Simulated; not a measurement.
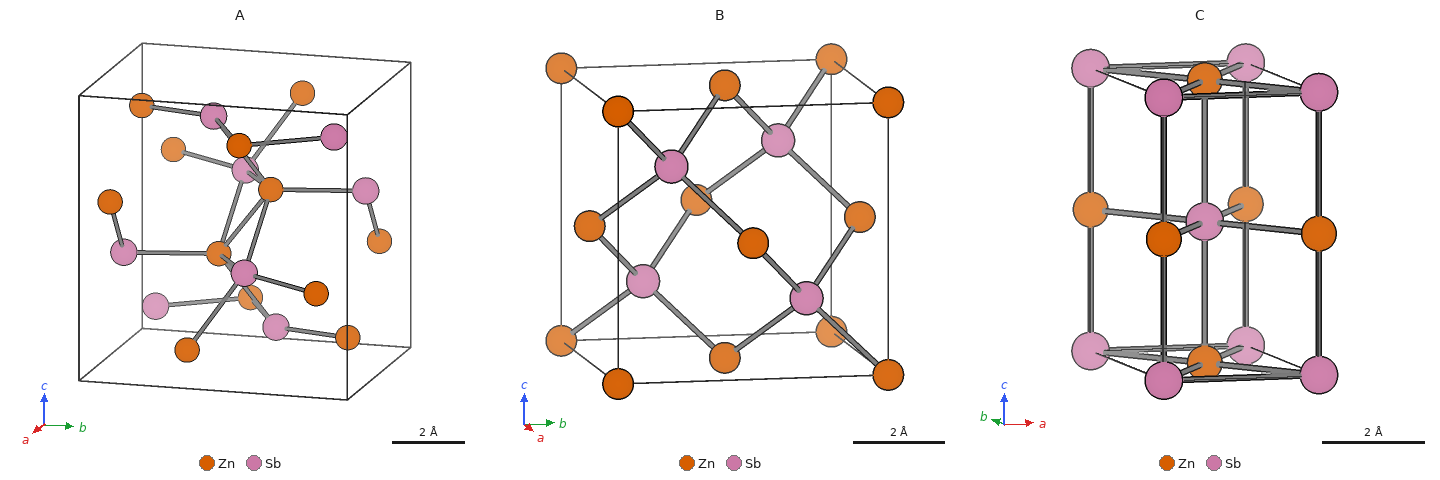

Three structures of ZnSb, each relaxed to rest (conventional cells in solid outline, small ones repeated, each panel with its own scale). Method: DFT PBE, scalar-relativistic, plane waves, PAW, without spin polarisation.

### Name the structure in each panel.

A: 16 atoms a cell on a primitive orthorhombic lattice, Pbca; B: zinc blende (sphalerite type), F-43m; C: 4 atoms a cell on a body-centred orthorhombic lattice, Immm.

### Which of these is lowest in energy, and how far above it do the others lie?

A, then C (+130 meV/atom) and B (+155 meV/atom), energies at zero smearing.

### Collect the results in a table.

| panel | structure | E − E(lowest) (meV/atom) | volume (Å³/atom) | gap (eV) |
| --- | --- | --- | --- | --- |
| A | Pbca | 0 | 25.2 | 0.17 |
| C | Immm | 130 | 22.4 | metal |
| B | F-43m | 155 | 28.7 | metal |

Some of these may be structure types tried for this composition rather than known phases, and the most stable form need not be among them. Gaps are taken on the k-mesh, the band path or extra points of each run.

Cost: 3 timed runs behind this (PBE cell relaxation; inputs of 2 to 16 atoms) needed 31 s to 25 min of wall time each, on one thread of various Arm Neoverse and Intel Xeon processors. The hosts were shared, so the times are rough. The program was a development build.
